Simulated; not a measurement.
System: RbBH₄, space group F-43m (No. 216).

Structure:
```
CELL_PARAMETERS angstrom
0.00000 3.51718 3.51718
3.51718 0.00000 3.51718
3.51718 3.51718 0.00000
ATOMIC_POSITIONS crystal
Rb 0.00000 0.00000 0.00000
B 0.50000 0.50000 0.50000
H 0.60104 0.60104 0.60104
H 0.19687 0.60104 0.60104
H 0.60104 0.60104 0.19687
H 0.60104 0.19687 0.60104
```

Calculation: clamped-ion proper piezoelectric tensor of an insulator from the sum of its dynamical quadrupoles, Voigt columns xx yy zz yz xz xy, Cartesian axes of the cell vectors; plane waves with PAW datasets. Level: PBE, no spin polarisation.

wave cutoff 420 eV; k mesh 6×6×6; occupations fixed; pressure 0 GPa.

Describe the result: the piezoelectric tensor e in Voigt notation.

The largest components, equal in size at 0.080 C/m², are e14, e25 and e36. Three components exceed 1 % of the largest: e14 = −0.080, e25 = −0.080, e36 = −0.080 C/m².

```tsv
	xx	yy	zz	yz	xz	xy
x	0.000	0.000	0.000	-0.080	0.000	0.000
y	0.000	0.000	0.000	0.000	-0.080	0.000
z	0.000	0.000	0.000	0.000	0.000	-0.080
```

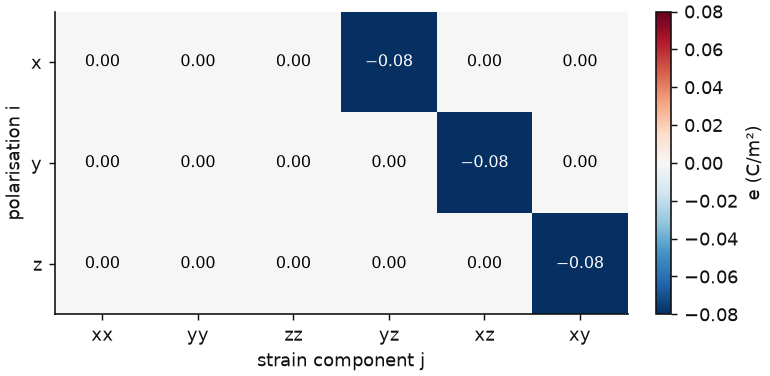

Cost: the PBE phonon run behind this needed 11 min (wall time) on 2 threads of Arm Neoverse V2, with a peak memory of 3 GiB. Launch command: `dft run input.yaml --threads 2 --pin off --max-ram 6144MiB --backend cpu --events-out ev --progress --plain --runs-dir out`. The host was shared, and the program was a development build.
